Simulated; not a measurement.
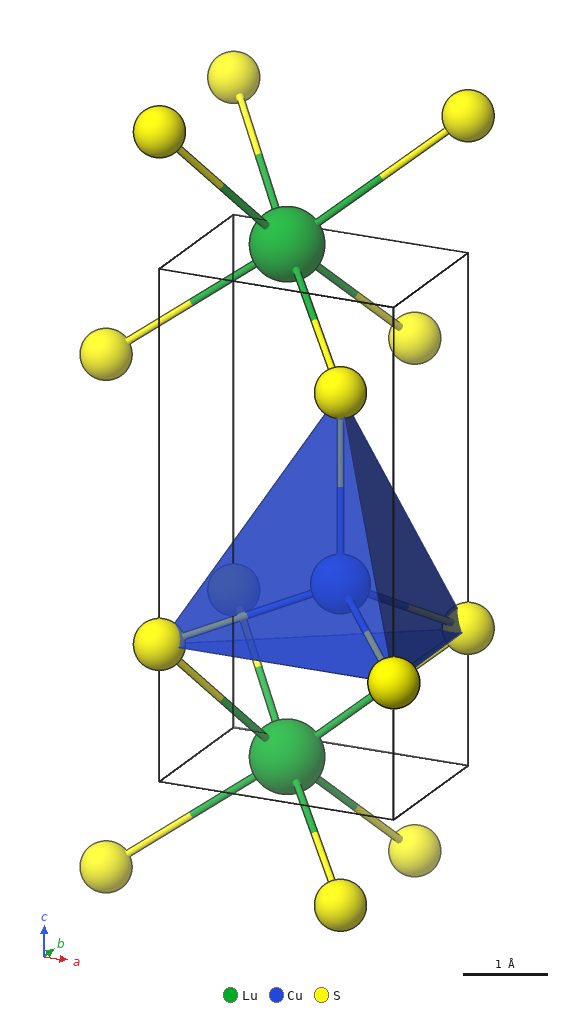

The figure gives a polyhedral picture of the atoms, viewed slightly off an axis. The frame is the conventional unit cell; atoms at its boundary are shown with their periodic copies. Some neighbours outside the box are added.

LuCuS₂, space group P3m1 (No. 156), a = 3.839 Å, b = 3.839 Å, c = 6.200 Å, α = 90.00°, β = 90.00°, γ = 120.00°. The cell started as a structure listed in the Materials Project. The cell was then strained or its atoms displaced on purpose. An electronic-structure calculation with the program was run on it.

This one geometry was computed with an electronic-structure code (DFT, plane waves, PAW) at three levels of theory: PBE, r2SCAN and HSE06. It was relaxed with r2SCAN and then strained.

### Which level gives the highest pressure at this volume, and what does that say about its equilibrium volume?

Highest: PBE (-0.2 GPa) and HSE06 (0.2 GPa), which points to the largest equilibrium volume. Lowest, with the smallest volume: r2SCAN (-1.7 GPa). Levels within 0.5 GPa of each other can't be told apart.

### How does the band gap change with the level of theory?

PBE: a gap of 1.33 eV, indirect; r2SCAN: a gap of 1.60 eV, indirect; HSE06: a gap of 2.40 eV, indirect.

### Collect the results in a table.

| level | cutoff (eV) | k-mesh of the run's cell | gap (eV) | pressure (GPa) |
| --- | --- | --- | --- | --- |
| PBE | 420 | 12×12×4 | 1.33 | -0.2 |
| r2SCAN | 500 | 12×12×4 | 1.60 | -1.7 |
| HSE06 | 420 | 6×6×4 | 2.40 | 0.2 |

Gaps are taken on the k-mesh or band path of each run.

Wall time of the runs with 4 atoms in the input: PBE single point, 7.8 s; r2SCAN single point, 18 s; HSE06 single point, 2.1 min. They ran on 4 threads of Arm Neoverse V1. Launch command: `dft run input.yaml --threads 4 --pin off --max-ram 4608MiB --backend cpu --events-out ev --progress --plain --runs-dir out`. Each time covers all that its run computed. The hosts were shared, and the program was a development build.
